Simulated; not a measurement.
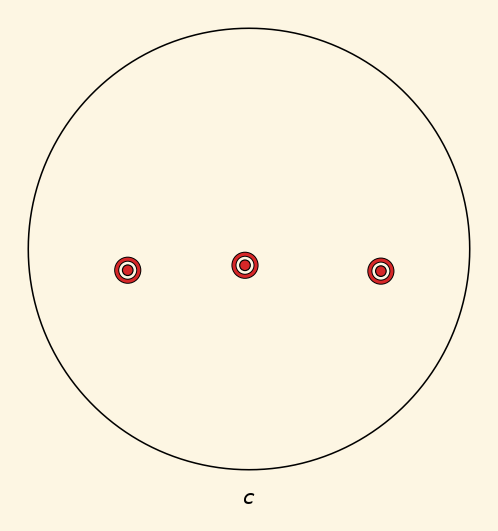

Stereographic projection: filled dots lie in the upper hemisphere, open rings in the lower. The b axis points at the viewer. The poles are all faces of one general form. Computed from the symmetry operations of a computed or model structure of composition MgCdTe2.

Which point group is this?

Answer. 3m (C3v), order 6, trigonal system: one threefold axis, three mirror planes.

Which physical properties does it allow?

Answer. It is not centrosymmetric; polar, so pyroelectricity and piezoelectricity are allowed; it is not chiral.

Run time: the PBE cell relaxation behind this (4 atoms in its input) took 4.6 min on one thread of Arm Neoverse V2, with a peak memory of 0.68 GiB. The host was shared, so the time is rough. The program was a development build.
